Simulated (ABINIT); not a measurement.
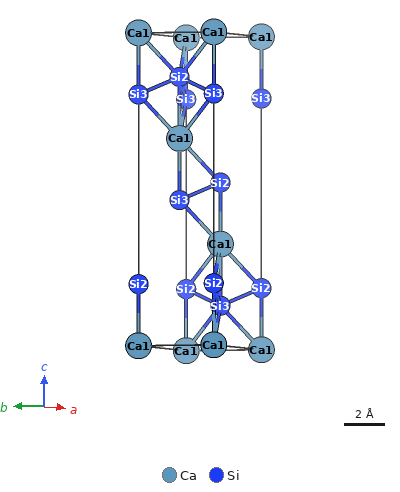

Fig. 1: The structure (ball-and-stick view of the cell 3 times as large as that of the calculation, set on its symmetry axes, seen at an oblique angle; atoms are numbered from 1 in the order of the input). Near neighbours in the crystal (not all of them lie inside the picture): Ca has 8 Si at 3.10 to 3.12 Å; Si has 4 Ca at 3.10 to 3.12 Å and 3 Si at 2.41 Å.

Run report: CaSi2, band-structure run (part 1 of 3)

System: CaSi2 (R-3m, 3 atoms in the cell).
Method: Kohn-Sham DFT of a periodic cell, LDA-PZ, JTH PAW LDA v2.0, no spin polarisation (ABINIT 10.8.3).

The structure derives from a Materials Project entry.

Log:
```
.Version 10.8.3 of ABINIT
 DATASET    1 : space group R-3 m (#166); Bravais hR (rhombohedral)
================================================================================
 Values of the parameters that define the memory need for DATASET  1.
     intxc =       0    ionmov =       0      iscf =      17    lmnmax =      18
     lnmax =       6     mgfft =      45  mpssoang =       3    mqgrid =    3001
     natom =       3  nloc_mem =       2    nspden =       1   nspinor =       1
    nsppol =       1      nsym =      12    n1xccc =       1    ntypat =       2
    occopt =       3   xclevel =       1
       mpw =        1541          nfft =       91125          nkpt =          65
 PAW method is used; the additional fine FFT grid is defined by:
   mgfftf=        60    nfftf =    216000
================================================================================
================================================================================

 DATASET    2 : space group R-3 m (#166); Bravais hR (rhombohedral)
================================================================================
 Values of the parameters that define the memory need for DATASET  2.
     intxc =       0    ionmov =       0      iscf =      -2    lmnmax =      18
     lnmax =       6     mgfft =      45  mpssoang =       3    mqgrid =    3001
     natom =       3  nloc_mem =       2    nspden =       1   nspinor =       1
    nsppol =       1      nsym =      12    n1xccc =       1    ntypat =       2
    occopt =       3   xclevel =       1
       mpw =        1532          nfft =       91125          nkpt =          21
 PAW method is used; the additional fine FFT grid is defined by:
   mgfftf=        60    nfftf =    216000
================================================================================
================================================================================

--------------------------------------------------------------------------------
------------- Echo of variables that govern the present computation ------------
--------------------------------------------------------------------------------
 -outvars: echo values of preprocessed input variables --------
            acell      1.8897261259E+00  1.8897261259E+00  1.8897261259E+00 Bohr
              amu      4.00780000E+01  2.80855000E+01
             ecut      1.70000000E+01 Hartree
           enunit           1
           getden1          0
           getden2          1
             iscf1         17
             iscf2         -2
                       outvar_i_n : Printing only first  50 k-points.
              ixc           2
           jdtset        1    2
                       outvar_i_n : Printing only first  50 k-points.
           kptopt1          1
           kptopt2         -2
         kptrlatt        8    0    0      0    8    0      0    0    8
          kptrlen1     5.80261038E+01
          kptrlen2     3.00000000E+01
            natom           3
            nband1         13
            nband2         19
           nbdbuf1          0
           nbdbuf2          4
           ndtset           2
           ndivsm1          0
           ndivsm2          8
            ngfft          45      45      45
          ngfftdg          60      60      60
             nkpt1         65
             nkpt2         21
            nstep         100
             nsym          12
           ntypat           2
                       prtocc : prtvol=0, do not print more k-points.
           occopt           3
        pawecutdg      3.40000000E+01 Hartree
        prtebands           0
           prteig1          0
           prteig2          1
            prtwf           0
            rprim      1.9191307342E+00  1.1080106460E+00  5.2785132902E+00
                      -1.9191307342E+00  1.1080106460E+00  5.2785132902E+00
                       0.0000000000E+00 -2.2160212920E+00  5.2785132902E+00
           shiftk1     0.00000000E+00  0.00000000E+00  0.00000000E+00
           shiftk2     5.00000000E-01  5.00000000E-01  5.00000000E-01
          spgroup         166
           tolvrs1     1.00000000E-09
           tolvrs2     0.00000000E+00
           tolwfr1     0.00000000E+00
           tolwfr2     1.00000000E-11
           tsmear      1.83747000E-03 Hartree
            typat      1  2  2
           useylm           1
                       outvars : Printing only first  50 k-points.
           xangst      0.0000000000E+00  0.0000000000E+00  0.0000000000E+00
                      -2.8022590549E-17  8.4192142751E-18  3.1170605421E+00
                       6.4837486411E-17 -7.8195583443E-17  1.2718479329E+01
            xcart      0.0000000000E+00  0.0000000000E+00  0.0000000000E+00
                      -5.2955021476E-17  1.5910009175E-17  5.8903907424E+00
                       1.2252509201E-16 -1.4776823696E-16  2.4034442669E+01
             xred      0.0000000000E+00  0.0000000000E+00  0.0000000000E+00
                       1.9683955000E-01  1.9683955000E-01  1.9683955000E-01
                       8.0316045000E-01  8.0316045000E-01  8.0316045000E-01
            znucl       20.00000   14.00000

================================================================================

 chkinp: Checking input parameters for consistency, jdtset=   1.

 chkinp: Checking input parameters for consistency, jdtset=   2.

================================================================================
== DATASET  1 ==================================================================

--- !DatasetInfo
iteration_state: {dtset: 1, }
dimensions: {natom: 3, nkpt: 65, mband: 13, nsppol: 1, nspinor: 1, nspden: 1, mpw: 1541, }
cutoff_energies: {ecut:  17.0, pawecutdg:  34.0, }
electrons: {nelect:   1.80000000E+01, charge:   0.00000000E+00, occopt:   3.00000000E+00, tsmear:   1.83747000E-03, }
meta: {optdriver: 0, ionmov: 0, optcell: 0, iscf: 17, paral_kgb: 0, }
...

 Exchange-correlation functional for the present dataset will be:
  LDA: Perdew-Zunger-Ceperley-Alder - ixc=2
  J.P.Perdew and A.Zunger, PRB 23, 5048 (1981)

 Real(R)+Recip(G) space primitive vectors, cartesian coordinates (Bohr,Bohr^-1):
 R(1)=  3.6266315  2.0938367  9.9749445  G(1)=  0.1378690  0.0795987  0.0334171
 R(2)= -3.6266315  2.0938367  9.9749445  G(2)= -0.1378690  0.0795987  0.0334171
 R(3)=  0.0000000 -4.1876733  9.9749445  G(3)=  0.0000000 -0.1591974  0.0334171
 Unit cell volume ucvol=  4.5447287E+02 bohr^3
 Angles (23,13,12)=  3.91731042E+01  3.91731042E+01  3.91731042E+01 degrees

 Coarse grid specifications (used for wave-functions):

 getcut: wavevector=  0.0000  0.0000  0.0000  ngfft=  45  45  45
         ecut(hartree)=     17.000   => boxcut(ratio)=   2.19133

 Fine grid specifications (used for densities):

 getcut: wavevector=  0.0000  0.0000  0.0000  ngfft=  60  60  60
         ecut(hartree)=     34.000   => boxcut(ratio)=   2.11321

--- Pseudopotential description ------------------------------------------------
- pspini: atom type   1  psp file is ./Ca.LDA_PW-JTH.xml
 Pseudopotential format is: paw10
 basis_size (lnmax)=  6 (lmn_size= 18), orbitals=   0   0   1   1   2   2
 Spheres core radius: rc_sph= 1.91415326
 Shapefunction is SIN type: shapef(r)=[sin(pi*r/rshp)/(pi*r/rshp)]**2
 Radius for shape functions =  1.70813664
 Compensation charge density is not taken into account in XC energy/potential

- pspini: atom type   2  psp file is ./Si.LDA_PW-JTH.xml
 Pseudopotential format is: paw10
 basis_size (lnmax)=  4 (lmn_size=  8), orbitals=   0   0   1   1
 Spheres core radius: rc_sph= 1.90944987
 Shapefunction is BESSEL type: shapef(r,l)=aa(1,l)*jl(q(1,l)*r)+aa(2,l)*jl(q(2,l)*r)
 Radius for shape functions =  1.60149249
 Compensation charge density is not taken into account in XC energy/potential

   4.35715880E+02                                ecore*ucvol(ha*bohr**3)
--------------------------------------------------------------------------------

================================================================================

--- !BeginCycle
iteration_state: {dtset: 1, }
solver: {iscf: 17, nstep: 100, nline: 4, wfoptalg: 10, }
tolerances: {tolvrs: 1.00E-09, }
...

     iter   Etot(hartree)      deltaE(h)  residm     nres2
 ETOT  1  -45.104873382236    -4.510E+01 2.495E-01 5.772E+00
 ETOT  2  -45.177892523696    -7.302E-02 4.516E-02 1.228E+00
 ETOT  3  -45.176602023842     1.290E-03 1.671E-02 2.241E-01
 ETOT  4  -45.176392831980     2.092E-04 5.746E-03 1.045E-02
 ETOT  5  -45.176438095779    -4.526E-05 5.994E-03 1.220E-03
 ETOT  6  -45.176449910492    -1.181E-05 2.714E-03 1.281E-04
 ETOT  7  -45.176453307207    -3.397E-06 1.683E-03 2.706E-05
 ETOT  8  -45.176454273146    -9.659E-07 1.819E-03 2.026E-06
 ETOT  9  -45.176454566214    -2.931E-07 1.065E-03 9.178E-07
 ETOT 10  -45.176454655642    -8.943E-08 7.889E-04 6.120E-08
 ETOT 11  -45.176454682860    -2.722E-08 3.862E-04 7.393E-08
 ETOT 12  -45.176454691137    -8.276E-09 2.996E-04 2.288E-09
 ETOT 13  -45.176454693741    -2.604E-09 3.865E-04 6.082E-09
 ETOT 14  -45.176454694545    -8.042E-10 2.755E-04 8.003E-10

 At SCF step   14       nres2   =  8.00E-10 < tolvrs=  1.00E-09 =>converged.

 Cartesian components of stress tensor (hartree/bohr^3)
  sigma(1 1)=  1.11772110E-04  sigma(3 2)=  0.00000000E+00
  sigma(2 2)=  1.11772110E-04  sigma(3 1)=  0.00000000E+00
  sigma(3 3)=  1.35056000E-04  sigma(2 1)=  0.00000000E+00

--- !ResultsGS
iteration_state: {dtset: 1, }
comment   : Summary of ground state results
lattice_vectors:
- [  3.6266315,   2.0938367,   9.9749445, ]
- [ -3.6266315,   2.0938367,   9.9749445, ]
- [  0.0000000,  -4.1876733,   9.9749445, ]
lattice_lengths: [  10.81832,   10.81832,   10.81832, ]
lattice_angles: [ 39.173,  39.173,  39.173, ] # degrees, (23, 13, 12)
lattice_volume:   4.5447287E+02
convergence: {deltae: -8.042E-10, res2:  8.003E-10, residm:  2.755E-04, diffor: null, }
etotal    :  -4.51764547E+01
entropy   :   0.00000000E+00
fermie    :   2.07888989E-01
cartesian_stress_tensor: # hartree/bohr^3
- [  1.11772110E-04,   0.00000000E+00,   0.00000000E+00, ]
- [  0.00000000E+00,   1.11772110E-04,   0.00000000E+00, ]
- [  0.00000000E+00,   0.00000000E+00,   1.35056000E-04, ]
pressure_GPa:  -3.5168E+00
xred      :
- [  0.0000E+00,   0.0000E+00,   0.0000E+00, Ca]
- [  1.9684E-01,   1.9684E-01,   1.9684E-01, Si]
- [  8.0316E-01,   8.0316E-01,   8.0316E-01, Si]
cartesian_forces: # hartree/bohr
- [ -7.44137646E-21,  -1.64334628E-19,  -0.00000000E+00, ]
- [  3.40509497E-19,   1.90416061E-19,   9.76648272E-04, ]
- [ -3.33068121E-19,  -2.60814323E-20,  -9.76648272E-04, ]
force_length_stats: {min:   1.64503022E-19, max:   9.76648272E-04, mean:   6.51098848E-04, }
...

 Integrated electronic density in atomic spheres:
 ------------------------------------------------
 Atom  Sphere_radius  Integrated_density
    1        1.91415          7.42853968
    2        1.90945          1.52873049
    3        1.90945          1.52873049

================================================================================

 ----iterations are completed or convergence reached----

 Mean square residual over all n,k,spin=   97.181E-08; max=  27.553E-05
 reduced coordinates (array xred) for    3 atoms
       0.000000000000      0.000000000000      0.000000000000
       0.196839549998      0.196839549998      0.196839549998
       0.803160450002      0.803160450002      0.803160450002
 rms dE/dt=  7.9543E-03; max dE/dt=  9.7420E-03; dE/dt below (all hartree)
    1       0.000000000000      0.000000000000      0.000000000000
    2      -0.009742012285     -0.009742012285     -0.009742012285
    3       0.009742012285      0.009742012285      0.009742012285

 cartesian coordinates (angstrom) at end:
    1      0.00000000000000     0.00000000000000     0.00000000000000
    2     -0.00000000000000     0.00000000000000     3.11706054210000
    3      0.00000000000000    -0.00000000000000    12.71847932850000

 cartesian forces (hartree/bohr) at end:
    1     -0.00000000000000    -0.00000000000000    -0.00000000000000
    2      0.00000000000000     0.00000000000000     0.00097664827242
    3     -0.00000000000000    -0.00000000000000    -0.00097664827242
 frms,max,avg= 4.6039641E-04 9.7664827E-04   0.000E+00  0.000E+00  0.000E+00 h/b

 cartesian forces (eV/Angstrom) at end:
    1     -0.00000000000000    -0.00000000000000    -0.00000000000000
    2      0.00000000000000     0.00000000000000     0.05022127339898
    3     -0.00000000000000    -0.00000000000000    -0.05022127339898
 frms,max,avg= 2.3674535E-02 5.0221273E-02   0.000E+00  0.000E+00  0.000E+00 e/A
 length scales=  1.889726125908  1.889726125908  1.889726125908 bohr
              =  1.000000000000  1.000000000000  1.000000000000 angstroms
 Fermi (or HOMO) energy (eV) =   5.65695   Average Vxc (eV)=  -9.61181
 Eigenvalues (   eV  ) for nkpt=  65  k points:
 kpt#   1, nband= 13, wtk=  0.00195, kpt=  0.0000  0.0000  0.0000 (reduced coord)
 -34.96529  -16.25406  -16.18751  -16.18751   -5.50299    1.44300    3.28929    4.70326
   4.70326    7.54973    8.52743    8.53221    8.64692
 prteigrs : prtvol=0 or 1, do not print more k-points.

--- !EnergyTerms
iteration_state     : {dtset: 1, }
comment             : Components of total free energy in Hartree
kinetic             :  1.32427116278224E+01
hartree             :  1.03129532298987E+01
xc                  : -9.23663007260942E+00
Ewald energy        : -3.22841629124295E+01
psp_core            :  9.58728025321211E-01
local_psp           : -3.44936921272020E+01
PAW spherical_terms :  6.32390699143284E+00
internal            : -4.51761852377658E+01
'-kT*entropy'       : -2.63905633720260E-04
total_energy        : -4.51764491433995E+01
total_energy_eV     : -1.22931380686296E+03
...

--- !EnergyTermsDC
iteration_state     : {dtset: 1, }
comment             : '"Double-counting" decomposition of free energy'
band_energy         : -5.72238666837513E+00
Ewald energy        : -3.22841629124295E+01
psp_core            :  9.58728025321211E-01
xc_dc               : -1.02466176294128E+01
PAW spherical_terms :  2.11824839598521E+00
internal            : -4.51761907889110E+01
'-kT*entropy'       : -2.63905633720260E-04
total_energy_dc     : -4.51764546945448E+01
total_energy_dc_eV  : -1.22931395791732E+03
...

--- !EnergyTermsWithPAWCore
iteration_state     : {dtset: 1, }
comment             : 'Components of total free energy, including PAW core contributions'
Total energy        : -1.25689451054951E+03
Total energy DC     : -1.25689451610065E+03
Total energy (eV)   : -3.42018419970158E+04
Total energy DC (eV): -3.42018421480702E+04
...

 Cartesian components of stress tensor (hartree/bohr^3)
  sigma(1 1)=  1.11772110E-04  sigma(3 2)=  0.00000000E+00
  sigma(2 2)=  1.11772110E-04  sigma(3 1)=  0.00000000E+00
  sigma(3 3)=  1.35056000E-04  sigma(2 1)=  0.00000000E+00

-Cartesian components of stress tensor (GPa)         [Pressure= -3.5168E+00 GPa]
- sigma(1 1)=  3.28844900E+00  sigma(3 2)=  0.00000000E+00
- sigma(2 2)=  3.28844900E+00  sigma(3 1)=  0.00000000E+00
- sigma(3 3)=  3.97348471E+00  sigma(2 1)=  0.00000000E+00

================================================================================
== DATASET  2 ==================================================================

--- !DatasetInfo
iteration_state: {dtset: 2, }
dimensions: {natom: 3, nkpt: 21, mband: 19, nsppol: 1, nspinor: 1, nspden: 1, mpw: 1532, }
cutoff_energies: {ecut:  17.0, pawecutdg:  34.0, }
electrons: {nelect:   1.80000000E+01, charge:   0.00000000E+00, occopt:   3.00000000E+00, tsmear:   1.83747000E-03, }
meta: {optdriver: 0, ionmov: 0, optcell: 0, iscf: -2, paral_kgb: 0, }
...

 mkfilename : getden/=0, take file _DEN from output of DATASET   1.

 Exchange-correlation functional for the present dataset will be:
  LDA: Perdew-Zunger-Ceperley-Alder - ixc=2
  J.P.Perdew and A.Zunger, PRB 23, 5048 (1981)

 Real(R)+Recip(G) space primitive vectors, cartesian coordinates (Bohr,Bohr^-1):
 R(1)=  3.6266315  2.0938367  9.9749445  G(1)=  0.1378690  0.0795987  0.0334171
 R(2)= -3.6266315  2.0938367  9.9749445  G(2)= -0.1378690  0.0795987  0.0334171
 R(3)=  0.0000000 -4.1876733  9.9749445  G(3)=  0.0000000 -0.1591974  0.0334171
 Unit cell volume ucvol=  4.5447287E+02 bohr^3
 Angles (23,13,12)=  3.91731042E+01  3.91731042E+01  3.91731042E+01 degrees

 Coarse grid specifications (used for wave-functions):

 getcut: wavevector=  0.0000  0.0000  0.0000  ngfft=  45  45  45
         ecut(hartree)=     17.000   => boxcut(ratio)=   2.19133

 Fine grid specifications (used for densities):

 getcut: wavevector=  0.0000  0.0000  0.0000  ngfft=  60  60  60
         ecut(hartree)=     34.000   => boxcut(ratio)=   2.11321
--------------------------------------------------------------------------------
```

Timing: the LDA-PZ band structure behind this (3 atoms in its input) took 1.9 min of wall time on one thread of Arm Neoverse V2. Command: `abinit run.abi > log 2>&1`. The host was shared, so the time is rough.
